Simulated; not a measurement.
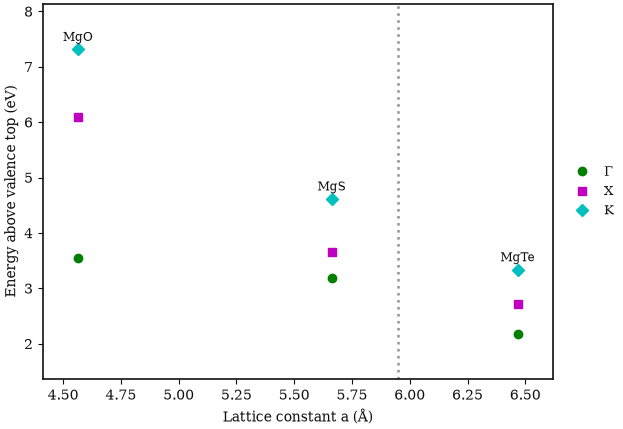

Lowest conduction level at each named k point, counted from the valence-band top at Γ, for four zincblende crystals against the lattice constant, each in a cell relaxed with r2SCAN. All by the program with LDA, without spin-orbit coupling, no moments; potentials: built-in PAW set.

| compound | a (Å) | k mesh | Γ (eV) | X (eV) | K (eV) |
| --- | --- | --- | --- | --- | --- |
| MgO | 4.564 | 10×10×10 | 3.55 | 6.10 | 7.32 |
| MgS | 5.662 | 8×8×8 | 3.18 | 3.66 | 4.62 |
| MgTe | 6.466 | 8×8×8 | 2.18 | 2.72 | 3.34 |

> MgSe (a = 5.947 Å, dotted line) is left out. Estimate its value at Γ.

A straight line through the other values at Γ gives 2.70 eV. The run gives 2.38 eV at Γ, 3.27 eV at X and 4.15 eV at K, so the line misses by 0.32 eV: a straight line in the lattice constant doesn't capture this level.

> With the valence top at Γ, which of these have their lowest conduction level there too?

MgO, MgS, MgSe and MgTe (direct among these points).

The PAW data sets were made with another functional. LDA, GGA and most meta-GGA functionals understate gaps. Spin-orbit coupling is left out, which matters for Te and Se. The usual form of MgO is rocksalt. The usual form of MgS is rocksalt. The usual form of MgSe is rocksalt. The usual form of MgTe is wurtzite or NiAs-type.

Timing: 4 timed runs behind this (LDA single point; inputs of 2 atoms) needed 1 to 1.7 s of wall time each, on 2 threads of Arm Neoverse V2 or Intel Xeon Platinum 8375C (Ice Lake), where recorded. Launch command of the longest: `dft run input.yaml --threads 2 --pin off --max-ram 2211MiB --backend cpu --events-out ev --progress --plain --runs-dir out`. Some hosts were shared, and the program was a development build.
